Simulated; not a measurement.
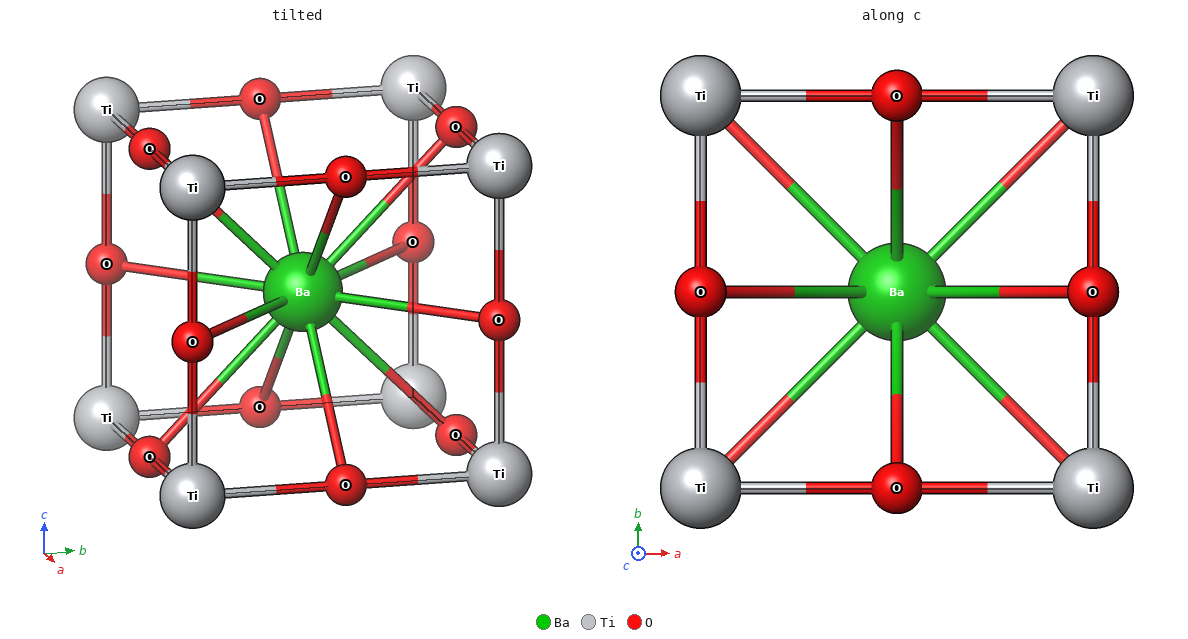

View slightly off an axis and along the c axis, drawn as a ball-and-stick model. The parallelepiped is the conventional unit cell.

BaTiO3, cubic perovskite, space group Pm-3m (No. 221), a = 3.994 Å, b = 3.994 Å, c = 3.994 Å, α = 90.00°, β = 90.00°, γ = 90.00°. It goes back to a structure listed in the Materials Project. Earlier steps of the study may have refined or changed the cell and positions. It went into a calculation with the program.

This one geometry was computed with an electronic-structure code (DFT, plane waves, PAW) at five levels of theory: PBE, r2SCAN, PBE with spin-orbit coupling, PBE0 and HSE06. It was relaxed beforehand with r2SCAN.

Question: Which level gives the highest pressure at this volume, and what does that say about its equilibrium volume?

Answer: Highest: PBE (3.2 GPa) and PBE with spin-orbit coupling (3.2 GPa), which points to the largest equilibrium volume. Lowest, with the smallest volume: PBE0 (-2.4 GPa) and HSE06 (-2.3 GPa). Levels within 0.5 GPa of each other can't be told apart.

Question: How does the band gap change with the level of theory?

Answer: PBE with spin-orbit coupling: a gap of 1.81 eV, indirect; PBE: a gap of 1.82 eV, indirect; r2SCAN: a gap of 2.17 eV, indirect; HSE06: a gap of 3.21 eV, indirect; PBE0: a gap of 3.95 eV, indirect.

Question: Collect the results in a table.

Answer:
| level | cutoff (eV) | k-mesh of the run's cell | gap (eV) | pressure (GPa) |
| --- | --- | --- | --- | --- |
| PBE | 420 | 6×6×6 | 1.82 | 3.2 |
| r2SCAN | 500 | 6×6×6 | 2.17 | 0.0 |
| PBE with spin-orbit coupling | 420 | 6×6×6 | 1.81 | 3.2 |
| PBE0 | 420 | 4×4×4 | 3.95 | -2.4 |
| HSE06 | 420 | 4×4×4 | 3.21 | -2.3 |

Gaps are taken on the k-mesh, the band path or extra points of each run.

Run times: 5 timed runs behind this (inputs of 5 atoms) took 1.9 to 26 s of wall time each (median 6.2 s), on 4 threads of Arm Neoverse V1. For example: PBE band structure, 1.9 s; r2SCAN single point, 2.1 s; PBE0 single point, 25 s; HSE06 single point, 26 s. Launch command: `dft run input.yaml --threads 4 --pin off --max-ram 6451MiB --backend cpu --events-out ev --progress --plain --runs-dir out`. This isn't a like-for-like benchmark. The hosts were shared with other jobs. The program was a development build.
